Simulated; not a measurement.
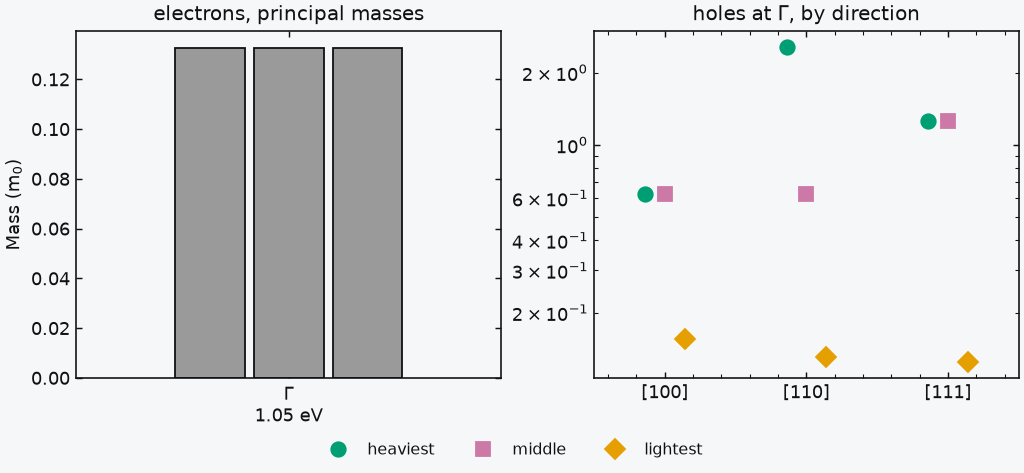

Effective masses at the band extrema of zincblende AgI, space group F-43m (No. 216), 2 atoms in the primitive cell, in a cell relaxed beforehand (cubic a = 6.348 Å), in units of the free-electron mass, from finite differences of the levels. Left, the three principal masses of each conduction valley, with its energy above the valence top; right, the masses of the bands that meet at the valence top.

Level of theory: LDA, all-electron LAPW, no spin polarisation, no spin-orbit coupling, 6×6×6 k mesh.

> What are the masses of the lowest valley?

It lies at Γ, 1.05 eV above the valence top, and is isotropic with m* = 0.133.

> How do the hole masses depend on direction?

Along [100] 0.625, 0.625 and 0.156; along [110] 2.56, 0.625 and 0.131; along [111] 1.26, 1.26 and 0.125.

Spin-orbit coupling is left out, which matters for I. LDA, GGA and most meta-GGA functionals understate gaps. Without spin-orbit coupling the bands that meet at the top aren't the heavy and light holes of experiment. An understated gap makes light masses too light.

Run time: a run of the calculation behind this (2 atoms in its input) took 6 s (wall time) on one thread of Intel Xeon 6975P-C (Granite Rapids), with a peak memory of 0.31 GiB. The host was shared, so the time is rough. The program was a development build.
